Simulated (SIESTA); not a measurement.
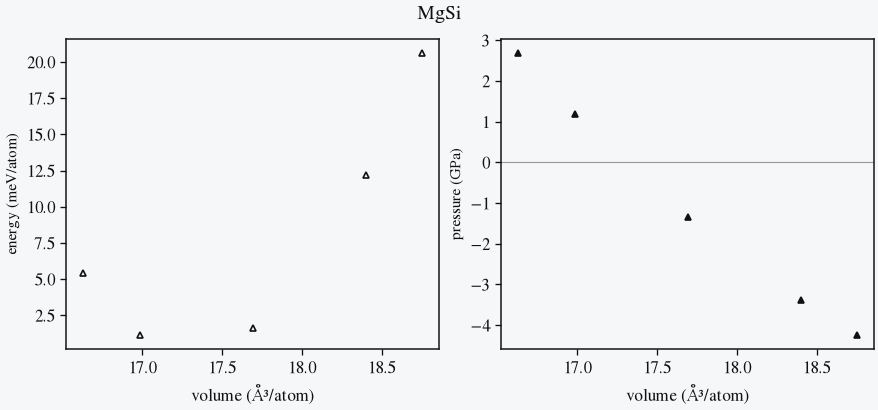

Plotted: energy and pressure against volume for MgSi, space group Cmcm (No. 63).

Cell as given: a = 5.630 Å, b = 5.630 Å, c = 4.340 Å, α = 90.00°, β = 90.00°, γ = 149.04°; 4 atoms.

Computed with SIESTA 5.4.2: DFT in numerical atomic orbitals with pseudopotentials, no spin polarisation; energies at scaled volumes of the given cell, shape and fractions fixed, counted from the fit's minimum, third-order Birch-Murnaghan fit. Level: LDA.

- k mesh: 9×9×6
- occupations: Fermi–Dirac
- smearing width: 0.05 eV
- potentials: PseudoDojo 0.4 standard, converted to PSML, two zetas on semicore shells
- program settings: basis DZP, mesh cutoff 800 Ry

The points at volume 17.34 Å³/atom and 18.05 Å³/atom are left out of the plot. What values does the calculation give there?

```
volume (Å³/atom)  energy (meV/atom)  pressure (GPa)
           17.34               0.02           -0.13
           18.05               5.81           -2.40
```

Limits of the calculation: mulliken charges mean little with such far-reaching orbitals; the atomic fractions, and in a volume scan the shape, are frozen while scaling, which makes layered, chain and framework solids too stiff.

Cost: the LDA equation of state behind this (4 atoms in its input) took 29 min on one thread of Arm Neoverse V1. The host was shared with other jobs, which can slow a run.
